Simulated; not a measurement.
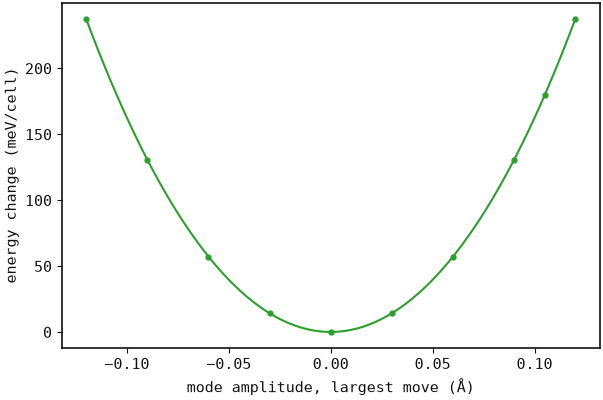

The figure shows the energy change against mode amplitude for Cu, space group I4/mmm (No. 139).

Structure:
```yaml
crystal:
  lattice:
    - [-1.44769, 1.44769, 1.36931]
    - [1.44769, -1.44769, 1.36931]
    - [2.89538, 2.89538, 0.00000]
  atoms:
    - { symbol: Cu, position: [0.00000, 0.00000, 0.00000] }
    - { symbol: Cu, position: [0.50000, 0.50000, 0.50000] }
```

Displacement pattern for amplitude 1 (x, y, z for each atom, in the order of the cell):
```csv
atom,x,y,z
Cu1,0.71,0.71,0.00
Cu2,-0.71,-0.71,0.00
```

How it was computed, with an electronic-structure code: a normal mode of the cell frozen into a crystal at growing amplitude, by plane-wave density functional theory with PAW datasets, free energies less that of the undisturbed cell, pressure positive in compression; scalar-relativistic. Level: r2SCAN, no spin polarisation.

```json
{"setting": "wave cutoff", "value": "500 eV"}
{"setting": "k mesh", "value": "26×26×14"}
{"setting": "occupations", "value": "Gaussian"}
{"setting": "smearing width", "value": "0.15 eV"}
{"setting": "k shift", "value": "(0, 0, 0) (mesh steps)"}
{"setting": "start", "value": "relaxed"}
```

The points at mode amplitude −0.09, −0.03, 0.06 and 0.12 follow from computed ones by symmetry.

From this curve and the settings, what does the calculation give for the force along the mode and pressure at the same points?

The force along the mode falls from 4.15 eV/Å at mode amplitude −0.120 Å to −4.15 eV/Å at 0.120 Å, and changes sign near 0.000 Å. The pressure goes from 6.531 GPa at mode amplitude −0.120 Å to 6.531 GPa at 0.120 Å, not monotonically, with a low of 0.009 GPa at 0.000 Å.

| mode amplitude, largest move (Å) | force along the mode (eV/Å) | pressure (GPa) |
| --- | --- | --- |
| −0.120 | 4.15 | 6.531 |
| −0.090 | 2.99 | 3.643 |
| −0.060 | 1.93 | 1.613 |
| −0.030 | 0.95 | 0.408 |
| 0.000 | 0.00 | 0.009 |
| 0.030 | −0.95 | 0.408 |
| 0.060 | −1.93 | 1.613 |
| 0.090 | −2.99 | 3.643 |
| 0.105 | −3.55 | 4.977 |
| 0.120 | −4.15 | 6.531 |

Time and hardware: 6 of the runs behind this (r2SCAN single point; inputs of 2 atoms) needed 74 s to 1.8 min of wall time each (median 92 s), on 2 threads of Intel Xeon at 2.5 GHz (Skylake/Cascade Lake). Launch command: `dft run input.yaml --threads 2 --pin off --max-ram 5120MiB --backend cpu --events-out ev --progress --plain --runs-dir out`. The hosts were shared, and the program was a development build.
